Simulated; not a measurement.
Consider Te₂W.

```
CELL_PARAMETERS angstrom
3.34240 0.00000 0.00000
-1.67120 2.89461 0.00000
0.00000 0.00000 13.12439
ATOMIC_POSITIONS crystal
Te 0.33333 0.66667 0.89175
Te 0.66667 0.33333 0.10825
Te 0.66667 0.33333 0.39175
Te 0.33333 0.66667 0.60825
W 0.33333 0.66667 0.25000
W 0.66667 0.33333 0.75000
```

Space group P6₃/mmc; a structure from a database of computed crystals, not necessarily the ambient phase; changed on purpose from its base cell (equal strain along all axes, cell held, atoms relaxed: -4.5 %); computed pressure about 11 GPa in this cell.

All numbers below come from DFT PBE+D3(BJ), scalar-relativistic, plane waves, PAW.

> What will maps of the valence pseudo-density and electron localisation function show?

Te–W (2.68 Å): ρ is about 0.5 e/Å³ halfway; the ELF is about 0.55 at the midpoint.

> Does the calculation give a band gap?

It is gapped, with a Kohn–Sham gap of 0.39 eV on the k-point mesh, an upper bound to the gap of this method.

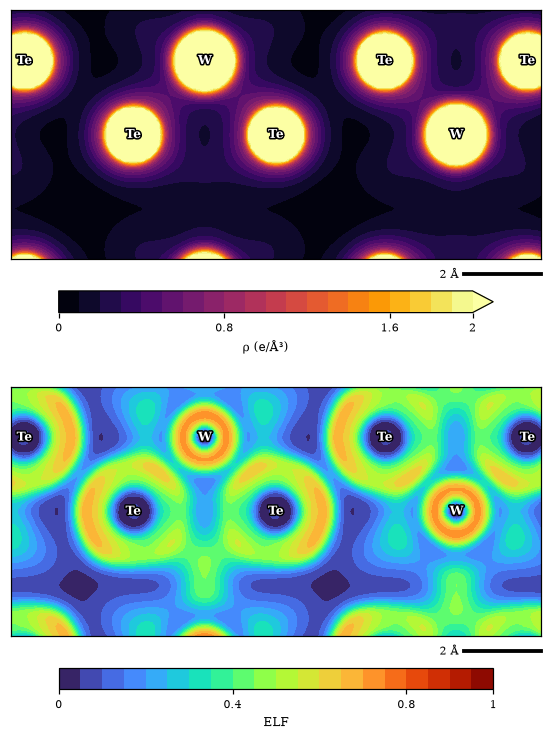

Computed valence pseudo-density and electron localisation function on the (110) plane of the conventional cell, in this order. 

In a PAW calculation such maps are meaningful between the atoms, not at the nuclei.

A run of the PBE+D3(BJ) relaxation behind this (6 atoms in its input) needed 68 s (wall time) on one thread of Intel Xeon Platinum 8259CL (Skylake/Cascade Lake), with a peak memory of 0.58 GiB. Launch command: `dft run input.yaml --threads 1 --pin off --max-ram 2560MiB --backend cpu --events-out ev --progress --plain --runs-dir out`. The host was shared with other jobs. The program was a development build.
